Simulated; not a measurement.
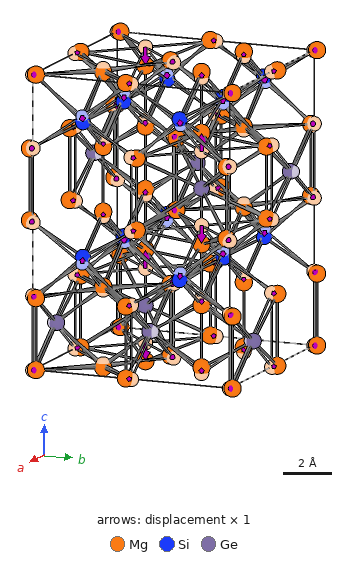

A relaxation of a defect cell of composition Mg16Si4Ge3 (started half-way along a vacancy jump, in the symmetry of that start). The starting structure is drawn faded, the final one solid; purple arrows show the displacements, at their true length.

A ball-and-stick model of the conventional cell (2 times the calculation's cell) (origin shifted), seen slightly off an axis. Lengths and directions refer to the drawn axes.

These are results of DFT PBE, scalar-relativistic, plane waves, PAW, not measurements. Settings: plane-wave cutoff 420 eV; k-point mesh 4 × 4 × 4; occupations gaussian; smearing width 0.1 eV; no spin polarisation; atoms relaxed in a fixed cell; force threshold 0.02 eV/Å; at most 60 steps.

Which element moves most?

Magnesium: up to 0.81 Å, against 0.30 Å for silicon.

What happened in the run?

The largest moves, 0.81 Å, are those of Mg atoms. By element the largest moves are Mg 0.81 Å, Si 0.30 Å, Ge 0.13 Å. The lattice vectors keep their values. Among the contacts that change: Ge–Mg 1.606 → 2.412 Å, Mg–Mg 3.179 → 2.633 Å, Mg–Mg 3.213 → 2.694 Å, Mg–Mg 3.213 → 2.799 Å. New near contacts form: Mg–Mg (3.18 → 2.63 Å). Bond angles that change, for instance: Mg–Mg–Mg 90.0° → 106.1°, Mg–Mg–Ge 125.2° → 138.1°, Ge–Mg–Ge 109.2° → 121.1°. Over 6 accepted moves (7 points after the start) the energy falls by 15.674 eV per cell of the calculation. Largest force component: 27 eV/Å at the start, 0.017 eV/Å at the end. 1 step only repeated the SCF at the same geometry. Cost: 2.5 min on 4 threads of Intel(R) Xeon(R) Platinum 8488C (Sapphire Rapids) (shared host), peak memory 2.1 GiB.
